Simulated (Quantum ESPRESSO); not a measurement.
## BN: single-point calculation (part 1 of 2)

- system: BN (Fmm2, 2 atoms in the cell)
- method: Kohn-Sham DFT of a periodic cell, HSE06, SG15 PBE 1.2 (Quantum ESPRESSO 7.5)

The structure derives from a Materials Project entry. The run did not end well.

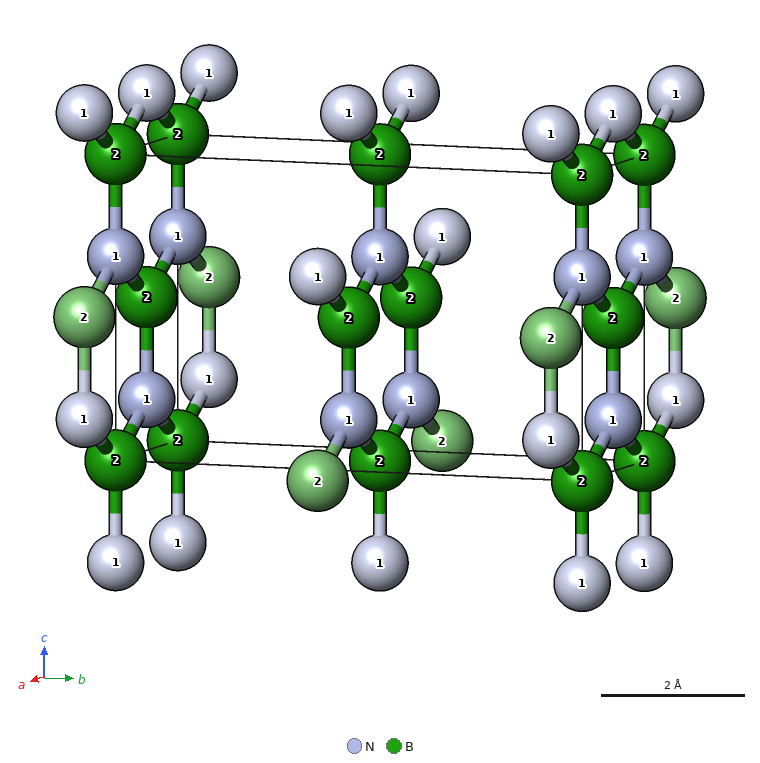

**Figure 1.** The structure as given in the input (ball-and-stick view of the cell 4 times as large as that of the calculation, set on its symmetry axes, seen slightly off an axis; neighbours outside the cell are drawn fainter; atoms are numbered from 1 in the order of the input).

**Outcome**

| quantity | value |
| --- | --- |
| outcome | ended with an error |
| space group (tolerance 0.01 Å) | Fmm2 (42) |
| hardware | 4 threads of AMD EPYC (Zen 3), 189 GiB of memory available, shared host |
| wall time | 10 s (CPU time 30 s) |
| peak memory | 0.24 GiB |

**Diagnosis**

The run ended with an error. Further notes kept with the run: scale_sym_ops (3): incompatible FFT grid; potentials made for another functional. Notes on the run: found rotation not compatible with FFT grid. Points of doubt noted for this run: potentials made for another functional.

**The input**
```
&CONTROL
  calculation = 'scf'
  prefix = 'pwscf'
  outdir = './tmp'
  pseudo_dir = './pseudo'
  tprnfor = .true.
  disk_io = 'nowf'
/
&SYSTEM
  ibrav = 0
  nat = 2
  ntyp = 2
  ecutwfc = 88
  nbnd = 8
  input_dft = 'hse'
  occupations = 'fixed'
  nqx1 = 8
  nqx2 = 8
  nqx3 = 8
  ecutfock = 176
/
&ELECTRONS
  conv_thr = 1d-07
  electron_maxstep = 120
  mixing_beta = 0.5
  adaptive_thr = .true.
/
ATOMIC_SPECIES
N     14.0070 N_ONCV_PBE-1.2.upf
B     10.8100 B_ONCV_PBE-1.2.upf
CELL_PARAMETERS angstrom
   0.0000000000    3.4953158300    2.1660912400
   1.2516321000    0.0000000000    2.1660912400
   1.2516321000    3.4953158300    0.0000000000
ATOMIC_POSITIONS crystal
N      0.6666513400    0.6666513400    0.3333486600
B      0.0000486500    0.0000486500    0.9999513500
K_POINTS automatic
8 8 8 0 0 0
```

Launch command:
```bash
OMP_NUM_THREADS=1 mpirun -n 4 pw.x -nk 4 -in pw.in > pw.out
```

**Log**
```
This program is part of the open-source Quantum ESPRESSO suite
     for quantum simulation of materials; please cite
         "P. Giannozzi et al., J. Phys.:Condens. Matter 21 395502 (2009);
         "P. Giannozzi et al., J. Phys.:Condens. Matter 29 465901 (2017);
         "P. Giannozzi et al., J. Chem. Phys. 152 154105 (2020);
          URL
     in publications or presentations arising from this work. More details at

     IMPORTANT: XC functional enforced from input :
     Exchange-correlation= HSE
                           (   1   4  12   4   0   0   0)
     EXX-fraction              =        0.25
     Any further DFT definition will be discarded
     Please, verify this is what you really want

     Message from routine setup:
     using ibrav=0 with symmetry is DISCOURAGED, use correct ibrav instead

     K-points division:     npool     =       4
     Subspace diagonalization in iterative solution of the eigenvalue problem:
     a serial algorithm will be used

     EXX: q-point mesh:     8    8    8
     EXX: setup a grid of 512 q-points centered on each k-point
     (set verbosity='high' to see the list)

     G-vector sticks info
     --------------------
     sticks:   dense  smooth     PW     G-vecs:    dense   smooth      PW
     Sum         919     919    309                14277    14277    2725

     Using Slab Decomposition

     bravais-lattice index     =            0
     lattice parameter (alat)  =       7.7707  a.u.
     unit-cell volume          =     127.8988 (a.u.)^3
     number of atoms/cell      =            2
     number of atomic types    =            2
     number of electrons       =         8.00
     number of Kohn-Sham states=            8
     kinetic-energy cutoff     =      88.0000  Ry
     charge density cutoff     =     352.0000  Ry
     cutoff for Fock operator  =     176.0000  Ry
     scf convergence threshold =      1.0E-07
     mixing beta               =       0.5000
     number of iterations used =            8  plain     mixing
     Exchange-correlation= HSE
                           (   1   4  12   4   0   0   0)
     EXX-fraction              =        0.25

     celldm(1)=   7.770701  celldm(2)=   0.000000  celldm(3)=   0.000000
     celldm(4)=   0.000000  celldm(5)=   0.000000  celldm(6)=   0.000000

     crystal axes: (cart. coord. in units of alat)
               a(1) = (   0.000000   0.850012   0.526763 )
               a(2) = (   0.304379   0.000000   0.526763 )
               a(3) = (   0.304379   0.850012   0.000000 )

     reciprocal axes: (cart. coord. in units 2 pi/alat)
               b(1) = ( -1.642686  0.588227  0.949193 )
               b(2) = (  1.642686 -0.588227  0.949193 )
               b(3) = (  1.642686  0.588227 -0.949193 )

     PseudoPot. # 1 for N  read from file:
     N_ONCV_PBE-1.2.upf
     Pseudo is Norm-conserving, Zval =  5.0
     Generated using ONCVPSP code by D. R. Hamann
     Using radial grid of  602 points,  4 beta functions with:
                l(1) =   0
                l(2) =   0
                l(3) =   1
                l(4) =   1

     PseudoPot. # 2 for B  read from file:
     B_ONCV_PBE-1.2.upf
     Pseudo is Norm-conserving, Zval =  3.0
     Generated using ONCVPSP code by D. R. Hamann
     Using radial grid of  602 points,  4 beta functions with:
                l(1) =   0
                l(2) =   0
                l(3) =   1
                l(4) =   1

     atomic species   valence    mass     pseudopotential
     N                 5.00    14.00700     N ( 1.00)
     B                 3.00    10.81000     B ( 1.00)

      4 Sym. Ops. (no inversion) found

   Cartesian axes

     site n.     atom                  positions (alat units)
         1        N      tau(   1) = (   0.3043795   0.8500121   0.7023348  )
         2        B      tau(   2) = (   0.3043795   0.8500121   0.0000513  )

     number of k points=    95
                       cart. coord. in units 2pi/alat
        k(    1) = (   0.0000000   0.0000000   0.0000000), wk =   0.0039062
        k(    2) = (   0.2053358   0.0735284  -0.1186491), wk =   0.0312500
        k(    3) = (   0.4106716   0.1470567  -0.2372983), wk =   0.0312500
        k(    4) = (   0.6160074   0.2205851  -0.3559474), wk =   0.0312500
        k(    5) = (  -0.8213432  -0.2941135   0.4745966), wk =   0.0156250
        k(    6) = (   0.4106716   0.0000000   0.0000000), wk =   0.0078125
        k(    7) = (   0.6160074   0.0735284  -0.1186491), wk =   0.0312500
        k(    8) = (   0.8213432   0.1470567  -0.2372983), wk =   0.0312500
        k(    9) = (  -0.6160074  -0.3676418   0.5932457), wk =   0.0312500
        k(   10) = (  -0.4106716  -0.2941135   0.4745966), wk =   0.0312500
        k(   11) = (  -0.2053358  -0.2205851   0.3559474), wk =   0.0312500
        k(   12) = (   0.0000000  -0.1470567   0.2372983), wk =   0.0156250
        k(   13) = (   0.8213432   0.0000000   0.0000000), wk =   0.0078125
        k(   14) = (   1.0266789   0.0735284  -0.1186491), wk =   0.0312500
        k(   15) = (  -0.4106716  -0.4411702   0.7118948), wk =   0.0312500
        k(   16) = (  -0.2053358  -0.3676418   0.5932457), wk =   0.0312500
        k(   17) = (   0.0000000  -0.2941135   0.4745966), wk =   0.0156250
        k(   18) = (   1.2320147   0.0000000   0.0000000), wk =   0.0078125
        k(   19) = (  -0.2053358  -0.5146986   0.8305440), wk =   0.0312500
        k(   20) = (   0.0000000  -0.4411702   0.7118948), wk =   0.0156250
        k(   21) = (  -1.6426863   0.0000000   0.0000000), wk =   0.0039062
        k(   22) = (   0.0000000   0.1470567   0.0000000), wk =   0.0078125
        k(   23) = (   0.2053358   0.2205851  -0.1186491), wk =   0.0312500
        k(   24) = (   0.4106716   0.2941135  -0.2372983), wk =   0.0312500
        k(   25) = (  -1.0266789  -0.2205851   0.5932457), wk =   0.0312500
        k(   26) = (  -0.8213432  -0.1470567   0.4745966), wk =   0.0312500
        k(   27) = (  -0.6160074  -0.0735284   0.3559474), wk =   0.0312500
        k(   28) = (  -0.4106716   0.0000000   0.2372983), wk =   0.0156250
        k(   29) = (   0.0000000   0.0000000   0.2372983), wk =   0.0078125
        k(   30) = (   0.4106716   0.1470567   0.0000000), wk =   0.0156250
        k(   31) = (   0.6160074   0.2205851  -0.1186491), wk =   0.0312500
        k(   32) = (  -0.8213432  -0.2941135   0.7118948), wk =   0.0312500
        k(   33) = (  -0.6160074  -0.2205851   0.5932457), wk =   0.0312500
        k(   34) = (  -0.4106716  -0.1470567   0.4745966), wk =   0.0312500
        k(   35) = (  -0.2053358  -0.0735284   0.3559474), wk =   0.0312500
        k(   36) = (   0.8213432   0.1470567   0.0000000), wk =   0.0156250
        k(   37) = (  -0.6160074  -0.3676418   0.8305440), wk =   0.0312500
        k(   38) = (  -0.4106716  -0.2941135   0.7118948), wk =   0.0312500
        k(   39) = (  -0.2053358  -0.2205851   0.5932457), wk =   0.0312500
        k(   40) = (   0.0000000  -0.1470567   0.4745966), wk =   0.0156250
        k(   41) = (   0.8213432   0.0000000   0.2372983), wk =   0.0156250
        k(   42) = (  -0.4106716  -0.4411702   0.9491931), wk =   0.0156250
        k(   43) = (  -0.2053358  -0.3676418   0.8305440), wk =   0.0312500
        k(   44) = (   0.0000000  -0.2941135   0.7118948), wk =   0.0156250
        k(   45) = (  -0.6160074   0.5146986  -0.5932457), wk =   0.0312500
        k(   46) = (  -0.4106716   0.5882269  -0.7118948), wk =   0.0156250
        k(   47) = (  -1.6426863   0.1470567  -0.0000000), wk =   0.0078125
        k(   48) = (  -0.4106716   0.4411702  -0.4745966), wk =   0.0312500
        k(   49) = (  -0.2053358   0.5146986  -0.5932457), wk =   0.0312500
        k(   50) = (  -1.6426863   0.0000000   0.2372983), wk =   0.0078125
        k(   51) = (  -0.2053358   0.3676418  -0.3559474), wk =   0.0312500
        k(   52) = (   0.0000000   0.4411702  -0.4745966), wk =   0.0156250
        k(   53) = (   0.0000000   0.2941135  -0.2372983), wk =   0.0156250
        k(   54) = (   0.0000000   0.2941135   0.0000000), wk =   0.0078125
        k(   55) = (   0.2053358   0.3676418  -0.1186491), wk =   0.0312500
        k(   56) = (  -1.2320147  -0.1470567   0.7118948), wk =   0.0312500
        k(   57) = (  -1.0266789  -0.0735284   0.5932457), wk =   0.0312500
        k(   58) = (  -0.8213432   0.0000000   0.4745966), wk =   0.0156250
        k(   59) = (   0.4106716   0.2941135   0.0000000), wk =   0.0156250
        k(   60) = (  -1.0266789  -0.2205851   0.8305440), wk =   0.0312500
        k(   61) = (  -0.8213432  -0.1470567   0.7118948), wk =   0.0312500
        k(   62) = (  -0.6160074  -0.0735284   0.5932457), wk =   0.0312500
        k(   63) = (  -0.4106716   0.0000000   0.4745966), wk =   0.0156250
        k(   64) = (   0.0000000   0.0000000   0.4745966), wk =   0.0078125
        k(   65) = (  -0.8213432  -0.2941135   0.9491931), wk =   0.0156250
        k(   66) = (  -0.6160074  -0.2205851   0.8305440), wk =   0.0312500
        k(   67) = (  -0.4106716  -0.1470567   0.7118948), wk =   0.0312500
        k(   68) = (  -0.2053358  -0.0735284   0.5932457), wk =   0.0312500
        k(   69) = (  -0.4106716  -0.2941135   0.9491931), wk =   0.0156250
        k(   70) = (  -0.2053358  -0.2205851   0.8305440), wk =   0.0312500
        k(   71) = (   0.0000000  -0.1470567   0.7118948), wk =   0.0156250
        k(   72) = (  -1.6426863   0.2941135   0.0000000), wk =   0.0078125
        k(   73) = (  -0.4106716   0.5882269  -0.4745966), wk =   0.0156250
        k(   74) = (  -0.2053358   0.5146986  -0.3559474), wk =   0.0312500
        k(   75) = (  -1.6426863   0.0000000   0.4745966), wk =   0.0078125
        k(   76) = (   0.0000000   0.4411702  -0.2372983), wk =   0.0156250
        k(   77) = (   0.0000000   0.4411702   0.0000000), wk =   0.0078125
        k(   78) = (  -1.4373505  -0.0735284   0.8305440), wk =   0.0312500
        k(   79) = (  -1.2320147   0.0000000   0.7118948), wk =   0.0156250
        k(   80) = (  -1.2320147  -0.1470567   0.9491931), wk =   0.0156250
        k(   81) = (  -1.0266789  -0.0735284   0.8305440), wk =   0.0312500
        k(   82) = (  -0.8213432   0.0000000   0.7118948), wk =   0.0156250
        k(   83) = (  -0.8213432  -0.1470567   0.9491931), wk =   0.0156250
        k(   84) = (  -0.6160074  -0.0735284   0.8305440), wk =   0.0312500
        k(   85) = (  -0.4106716   0.0000000   0.7118948), wk =   0.0156250
        k(   86) = (   0.0000000   0.0000000   0.7118948), wk =   0.0078125
        k(   87) = (  -0.4106716  -0.1470567   0.9491931), wk =   0.0156250
        k(   88) = (  -0.2053358  -0.0735284   0.8305440), wk =   0.0312500
        k(   89) = (  -1.6426863   0.4411702   0.0000000), wk =   0.0078125
        k(   90) = (  -1.6426863   0.0000000   0.7118948), wk =   0.0078125
        k(   91) = (   0.0000000  -0.5882269   0.0000000), wk =   0.0039062
        k(   92) = (   0.4106716  -0.5882269  -0.0000000), wk =   0.0078125
        k(   93) = (   0.8213432  -0.5882269   0.0000000), wk =   0.0078125
        k(   94) = (   1.2320147  -0.5882269   0.0000000), wk =   0.0078125
        k(   95) = (   0.0000000   0.0000000  -0.9491931), wk =   0.0039062

     Dense  grid:    14277 G-vectors     FFT dimensions: (  48,  30,  45)

     EXX: ACE will be initialized later

     Initial potential from superposition of free atoms

     starting charge       7.9803, renormalised to       8.0000
     Starting wfcs are random

     Self-consistent Calculation

     iteration #  1     ecut=    88.00 Ry     beta= 0.50
     Davidson diagonalization with overlap
     ethr =  1.00E-02,  avg # of iterations =  9.0

     total energy              =     -25.69970087 Ry
     estimated scf accuracy    <       0.33610134 Ry

     iteration #  2     ecut=    88.00 Ry     beta= 0.50
     Davidson diagonalization with overlap
     ethr =  4.20E-03,  avg # of iterations =  1.5

     total energy              =     -25.75877510 Ry
     estimated scf accuracy    <       0.02187476 Ry

     iteration #  3     ecut=    88.00 Ry     beta= 0.50
     Davidson diagonalization with overlap
     ethr =  2.73E-04,  avg # of iterations =  2.4

     total energy              =     -25.76064818 Ry
     estimated scf accuracy    <       0.00332415 Ry

     iteration #  4     ecut=    88.00 Ry     beta= 0.50
     Davidson diagonalization with overlap
     ethr =  4.16E-05,  avg # of iterations =  3.3

     End of self-consistent calculation

          k = 0.0000 0.0000 0.0000 (  1765 PWs)   bands (ev):

   -13.5190  -0.1811   2.8654   2.8718   9.1982  15.8548  15.9143  17.2237

          k = 0.2053 0.0735-0.1186 (  1775 PWs)   bands (ev):

   -13.2102   0.1231   1.6828   2.3193   9.8739  15.7475  16.1983  17.1609

          k = 0.4107 0.1471-0.2373 (  1778 PWs)   bands (ev):

   -12.3295  -0.8795   1.0341   1.2385  11.4203  13.8053  15.5579  20.3320

          k = 0.6160 0.2206-0.3559 (  1777 PWs)   bands (ev):

   -11.0959  -3.4376   0.3685   2.3855  10.4049  13.8020  16.0572  21.5790

          k =-0.8213-0.2941 0.4746 (  1792 PWs)   bands (ev):
```
